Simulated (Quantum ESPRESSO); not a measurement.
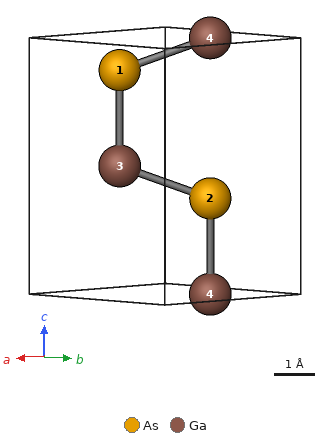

Fig. 1: The structure as given in the input (ball-and-stick view of the cell of the calculation, seen at an oblique angle; atoms are numbered from 1 in the order of the input). Near neighbours in the crystal (not all of them lie inside the picture): As has 4 Ga at 2.42 to 2.43 Å; Ga has 4 As at 2.42 to 2.43 Å.

# GaAs: single-point calculation (part 1 of 2)

- system: GaAs (4 atoms in the cell)
- method: Kohn-Sham DFT of a periodic cell, vdW-DF-cx0, SG15 PBE 1.2, no spin polarisation (Quantum ESPRESSO 7.5)

The structure derives from a Materials Project entry. The volume is scaled by 0.96.

### Output
```
This program is part of the open-source Quantum ESPRESSO suite
     for quantum simulation of materials; please cite
         "P. Giannozzi et al., J. Phys.:Condens. Matter 21 395502 (2009);
         "P. Giannozzi et al., J. Phys.:Condens. Matter 29 465901 (2017);
         "P. Giannozzi et al., J. Chem. Phys. 152 154105 (2020);
          URL
     in publications or presentations arising from this work. More details at

     IMPORTANT: XC functional enforced from input :
     Exchange-correlation= VDW-DF-CX0
                           (   6   4  29   0   1   0   0)
     EXX-fraction              =        0.25
     Any further DFT definition will be discarded
     Please, verify this is what you really want

     Message from routine setup:
     using ibrav=0 with symmetry is DISCOURAGED, use correct ibrav instead

     Subspace diagonalization in iterative solution of the eigenvalue problem:
     a serial algorithm will be used

     EXX: q-point mesh:     2    2    1
     EXX: setup a grid of 12 q-points centered on each k-point
     (k+q)-points:
   0.0000000   0.0000000   0.0000000         1    1
   0.0000000  -0.5773503   0.0000000         3    1
  -0.5000000  -0.2886751   0.0000000         3    3
   0.5000000  -0.2886751   0.0000000         3    4
   0.0000000   0.2886751   0.0000000         2    1
  -0.0000000  -0.2886751   0.0000000         2   -1
  -0.5000000   0.0000000   0.0000000         4   -3
   0.5000000  -0.0000000   0.0000000         4    3
   0.2500000   0.4330127   0.0000000         4    1
   0.2500000  -0.1443376  -0.0000000         2   -4
  -0.2500000   0.1443376   0.0000000         2    4
  -0.2500000  -0.4330127   0.0000000         4   -1

     --------------------
     sticks:   dense  smooth     PW     G-vecs:    dense   smooth      PW
     Min         534     534    150                23304    23304    3442
     Max         535     535    151                23309    23309    3445
     Sum        1069    1069    301                46613    46613    6887

     Using Slab Decomposition

     bravais-lattice index     =            0
     lattice parameter (alat)  =       7.4448  a.u.
     unit-cell volume          =     589.3244 (a.u.)^3
     number of atoms/cell      =            4
     number of atomic types    =            2
     number of electrons       =        36.00
     number of Kohn-Sham states=           22
     kinetic-energy cutoff     =      70.0000  Ry
     charge density cutoff     =     280.0000  Ry
     cutoff for Fock operator  =     140.0000  Ry
     scf convergence threshold =      1.0E-07
     mixing beta               =       0.5000
     number of iterations used =            8  plain     mixing
     Exchange-correlation= VDW-DF-CX0
                           (   6   4  29   0   1   0   0)
     EXX-fraction              =        0.25

     celldm(1)=   7.444796  celldm(2)=   0.000000  celldm(3)=   0.000000
     celldm(4)=   0.000000  celldm(5)=   0.000000  celldm(6)=   0.000000

     crystal axes: (cart. coord. in units of alat)
               a(1) = (   1.000000   0.000000   0.000000 )
               a(2) = (  -0.500000   0.866025   0.000000 )
               a(3) = (   0.000000   0.000000   1.649170 )

     reciprocal axes: (cart. coord. in units 2 pi/alat)
               b(1) = (  1.000000  0.577350 -0.000000 )
               b(2) = (  0.000000  1.154701  0.000000 )
               b(3) = (  0.000000 -0.000000  0.606366 )

     PseudoPot. # 1 for As read from file:
     As_ONCV_PBE-1.2.upf
     Pseudo is Norm-conserving, Zval =  5.0
     Generated using ONCVPSP code by D. R. Hamann
     Using radial grid of  602 points,  6 beta functions with:
                l(1) =   0
                l(2) =   0
                l(3) =   1
                l(4) =   1
                l(5) =   2
                l(6) =   2

     PseudoPot. # 2 for Ga read from file:
     Ga_ONCV_PBE-1.2.upf
     Pseudo is Norm-conserving, Zval = 13.0
     Generated using ONCVPSP code by D. R. Hamann
     Using radial grid of  602 points,  6 beta functions with:
                l(1) =   0
                l(2) =   0
                l(3) =   1
                l(4) =   1
                l(5) =   2
                l(6) =   2

     atomic species   valence    mass     pseudopotential
     As                5.00    74.92160     As( 1.00)
     Ga               13.00    69.72300     Ga( 1.00)

     12 Sym. Ops. (no inversion) found ( 6 have fractional translation)

   Cartesian axes

     site n.     atom                  positions (alat units)
         1        As     tau(   1) = (   0.5000000   0.2886751   1.4414007  )
         2        As     tau(   2) = (  -0.0000000   0.5773503   0.6168158  )
         3        Ga     tau(   3) = (   0.5000000   0.2886751   0.8245587  )
         4        Ga     tau(   4) = (  -0.0000000   0.5773503   1.6491437  )

     number of k points=     4
                       cart. coord. in units 2pi/alat
        k(    1) = (   0.0000000   0.0000000   0.0000000), wk =   0.1250000
        k(    2) = (   0.0000000   0.2886751   0.0000000), wk =   0.7500000
        k(    3) = (   0.0000000  -0.5773503   0.0000000), wk =   0.3750000
        k(    4) = (   0.2500000   0.4330127   0.0000000), wk =   0.7500000

     Dense  grid:    46613 G-vectors     FFT dimensions: (  40,  40,  72)

     EXX: ACE will be initialized later

     Initial potential from superposition of free atoms

     starting charge      35.7844, renormalised to      36.0000

     %%%%%%%%%%%%%%%%%%%%%%%%%%%%%%%%%%%%%%%%%%%%%%%%%%%%%%%%%%%%%%%%%%%%%%%%
     %                                                                      %
     % You are using vdW-DF, which was implemented by the Thonhauser group. %
     % Please cite the following two papers that made this development      %
     % possible and the two reviews that describe the various versions:     %
     %                                                                      %
     %   T. Thonhauser et al., PRL 115, 136402 (2015).                      %
     %   T. Thonhauser et al., PRB 76, 125112 (2007).                       %
     %   K. Berland et al., Rep. Prog. Phys. 78, 066501 (2015).             %
     %   D.C. Langreth et al., J. Phys.: Condens. Matter 21, 084203 (2009). %
     %                                                                      %
     % If you are calculating stress with vdW-DF, please also cite:         %
     %                                                                      %
     %   R. Sabatini et al., J. Phys.: Condens. Matter 24, 424209 (2012).   %
     %                                                                      %
     %%%%%%%%%%%%%%%%%%%%%%%%%%%%%%%%%%%%%%%%%%%%%%%%%%%%%%%%%%%%%%%%%%%%%%%%

     %%%%%%%%%%%%%%%%%%%%%%%%%%%%%%%%%%%%%%%%%%%%%%%%%%%%%%%%%%%%%%%%%%%%%%%%
     %                                                                      %
     %  vdW-DF NEWS:                                                        %
     %                                                                      %
     %  * vdW-DF3 is now available. DOI: 10.1021/acs.jctc.0c00471           %
     %    use with input_dft = 'vdW-DF3-opt1' or 'vdW-DF3-opt2'             %
     %                                                                      %
     %  * Unscreened and range-separated hybrid vdW-DF-cx functionals       %
     %    DOI: 10.1063/1.4986522 and 10.1088/1361-648X/ac2ad2               %
     %    use with input_dft = 'vdW-DF-cx0'    and 'vdW-DF-ahcx'            %
     %  * Unscreened and range-separated hybrid vdW-DF2-b86r functionals    %
     %    DOI: 10.1063/1.4986522 and DOI: 10.1103/PhysRevX.12.041003        %
     %    use with input_dft = 'vdW-DF2-br0' and 'vdW-DF2-ahbr'             %
     %                                                                      %
     %%%%%%%%%%%%%%%%%%%%%%%%%%%%%%%%%%%%%%%%%%%%%%%%%%%%%%%%%%%%%%%%%%%%%%%%

     Starting wfcs are random

     Self-consistent Calculation

     iteration #  1     ecut=    70.00 Ry     beta= 0.50
     Davidson diagonalization with overlap
     ethr =  1.00E-02,  avg # of iterations = 14.5

     Threshold (ethr) on eigenvalues was too large:
     Diagonalizing with lowered threshold

     Davidson diagonalization with overlap
     ethr =  4.59E-04,  avg # of iterations =  2.0

     total energy              =    -287.83496568 Ry
     estimated scf accuracy    <       0.15569735 Ry

     iteration #  2     ecut=    70.00 Ry     beta= 0.50
     Davidson diagonalization with overlap
     ethr =  4.32E-04,  avg # of iterations =  2.0

     total energy              =    -287.86573757 Ry
     estimated scf accuracy    <       0.01150702 Ry

     iteration #  3     ecut=    70.00 Ry     beta= 0.50
     Davidson diagonalization with overlap
     ethr =  3.20E-05,  avg # of iterations =  2.5

     total energy              =    -287.86603586 Ry
     estimated scf accuracy    <       0.00250225 Ry

     iteration #  4     ecut=    70.00 Ry     beta= 0.50
     Davidson diagonalization with overlap
     ethr =  6.95E-06,  avg # of iterations =  6.2

     End of self-consistent calculation

          k = 0.0000 0.0000 0.0000 (  5769 PWs)   bands (ev):

    -7.2359  -7.1411  -7.1335  -7.1335  -7.1176  -7.1176  -7.0574  -7.0574
    -7.0452  -7.0452  -5.3604  -3.4903   0.7541   6.3933   6.3933   7.5327
     7.7126   7.7126   8.4608   8.4612  11.1421  11.1430

          k = 0.0000 0.2887 0.0000 (  5833 PWs)   bands (ev):

    -7.2515  -7.1892  -7.1278  -7.1230  -7.1027  -7.1016  -7.0650  -7.0539
    -7.0537  -7.0408  -4.6948  -3.0065   0.9578   3.5817   4.1584   5.4595
     6.5988   6.9849   9.3827  10.1741  11.7698  12.1313

          k = 0.0000-0.5774 0.0000 (  5832 PWs)   bands (ev):

    -7.2652  -7.2368  -7.1169  -7.1168  -7.0877  -7.0867  -7.0733  -7.0602
    -7.0433  -7.0347  -3.5180  -2.6680   0.6251   1.7003   3.3676   4.8301
     5.1271   6.4144   8.9147  10.0729  11.4370  12.2340

          k = 0.2500 0.4330 0.0000 (  5830 PWs)   bands (ev):

    -7.2587  -7.2335  -7.1230  -7.1094  -7.0934  -7.0912  -7.0623  -7.0602
    -7.0486  -7.0415  -3.6117  -2.5882   0.8216   2.1284   3.4676   3.6717
     5.2274   5.3943  10.2351  11.6592  12.0767  12.5615

     highest occupied, lowest unoccupied level (ev):     7.7126    8.4608

!    total energy              =    -287.86614639 Ry
     estimated scf accuracy    <       0.00005244 Ry

     convergence has been achieved in   4 iterations

     Using ACE for calculation of exact exchange

     EXX grid:    16493 G-vectors     FFT dimensions: (  30,  30,  48)
     ACE projected onto    22 (nbndproj) and applied to    22 (nbnd) bands

     EXX: now go back to refine exchange calculation

     Self-consistent Calculation

     iteration #  1     ecut=    70.00 Ry     beta= 0.50
     Davidson diagonalization with overlap
     ethr =  6.95E-06,  avg # of iterations =  3.2

     total energy              =    -286.45846652 Ry
     estimated scf accuracy    <       0.00338753 Ry

     iteration #  2     ecut=    70.00 Ry     beta= 0.50
     Davidson diagonalization with overlap
     ethr =  9.41E-06,  avg # of iterations =  2.0

     End of self-consistent calculation

          k = 0.0000 0.0000 0.0000 (  5769 PWs)   bands (ev):

    -9.0843  -8.9535  -8.9535  -8.9480  -8.9319  -8.9319  -8.8498  -8.8498
    -8.8349  -8.8349  -7.5590  -5.3995  -0.7523   5.2684   5.2684   6.7219
     6.7219   6.7356   9.1936   9.1998  11.7810  11.7820

          k = 0.0000 0.2887 0.0000 (  5833 PWs)   bands (ev):

    -9.1092  -9.0250  -8.9427  -8.9412  -8.9156  -8.9089  -8.8606  -8.8571
    -8.8477  -8.8414  -6.8314  -4.8628  -0.5279   2.4299   3.1085   4.2930
     5.6807   5.9626  10.0678  10.9418  12.5651  12.8256

          k = 0.0000-0.5774 0.0000 (  5832 PWs)   bands (ev):

    -9.1270  -9.0962  -8.9267  -8.9192  -8.8930  -8.8846  -8.8617  -8.8465
    -8.8262  -8.8159  -5.5086  -4.5300  -0.8618   0.3773   2.1845   3.6038
     4.1357   5.3456   9.6044  10.8302  12.1730  12.9740

          k = 0.2500 0.4330 0.0000 (  5830 PWs)   bands (ev):

    -9.1204  -9.0914  -8.9336  -8.9179  -8.9020  -8.8986  -8.8634  -8.8626
    -8.8404  -8.8332  -5.6235  -4.4150  -0.6975   0.8310   2.3025   2.5052
     4.2273   4.3646  10.8976  12.4823  12.8623  13.2870

     highest occupied, lowest unoccupied level (ev):     6.7356    9.1936

!    total energy              =    -286.45867546 Ry
     estimated scf accuracy    <       0.00023766 Ry

     convergence has been achieved in   2 iterations

     Using ACE for calculation of exact exchange
     ACE projected onto    22 (nbndproj) and applied to    22 (nbnd) bands

     total energy              =    -286.45958476 Ry
     Harris-Foulkes estimate   =    -286.45973803 Ry
     est. exchange err (dexx)  =       0.00090930 Ry
     - averaged Fock potential =      16.40255185 Ry
     + Fock energy (ACE)       =      -8.19403262 Ry

     scf convergence threshold =          9.1E-05 Ry

     EXX: now go back to refine exchange calculation

     Self-consistent Calculation
```

The vdW-DF-cx0 single point behind this (4 atoms in its input) needed 59 s of wall time on 2 MPI ranks of Arm Neoverse V2. Launch command: `OMP_NUM_THREADS=1 mpirun -n 2 pw.x -in pw.in > pw.out`. The host was shared with other jobs, which can slow a run.
